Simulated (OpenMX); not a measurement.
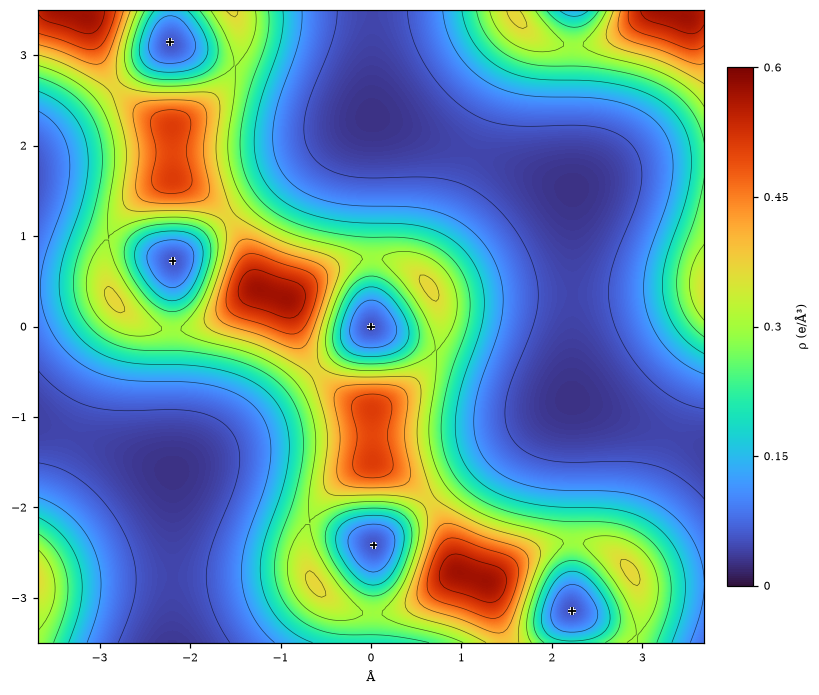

The valence charge density (pseudo) on a plane through atoms (crosses mark nuclei in the plane).

Level of theory: Kohn-Sham DFT of a periodic cell, PBE, OpenMX 2013 PBE set (OpenMX).

Candidates:
A. Sc, a = 3.31 Å, b = 5.27 Å, c = 3.31 Å, α = 90.00°, β = 120.00°, γ = 90.00°. Space group P2₁/m; changed on purpose from its base cell (atoms moved at random by about 0.05 A).
B. Si, a = 6.67 Å, b = 3.85 Å, c = 3.85 Å, α = 90.00°, β = 125.26°, γ = 90.00°. Space group C2/m; a structure from a database of computed crystals, not necessarily the ambient phase; changed on purpose from its base cell (atoms moved at random by about 0.05 A); not relaxed (largest force 0.9 eV/Å).
C. Ge, a = 5.15 Å, b = 5.15 Å, c = 2.79 Å, α = 90.00°, β = 90.00°, γ = 90.00°. Space group I4₁/amd; a cell that goes back to a database of computed crystals (as listed there, or changed since), not necessarily the ambient phase; computed pressure about 4 GPa in this cell.

Q: Which candidate gave the map?

A: Candidate B: Si on the (010) plane of the conventional cell, which holds Si. Si–Si (2.31 Å): the density is about 0.57 e/Å³ at the midpoint. Si–Si (2.42 Å): ρ at the midpoint is about 0.5 e/Å³.

Timing: 3 timed runs behind this (inputs of 2 atoms) took 58 to 76 s of wall time each, on one thread of Arm Neoverse V1 or Arm Neoverse V2. Launch command of the longest: `openmx Si.dat -nt 1 > Si.std`. The hosts were shared with other jobs, which can slow a run.
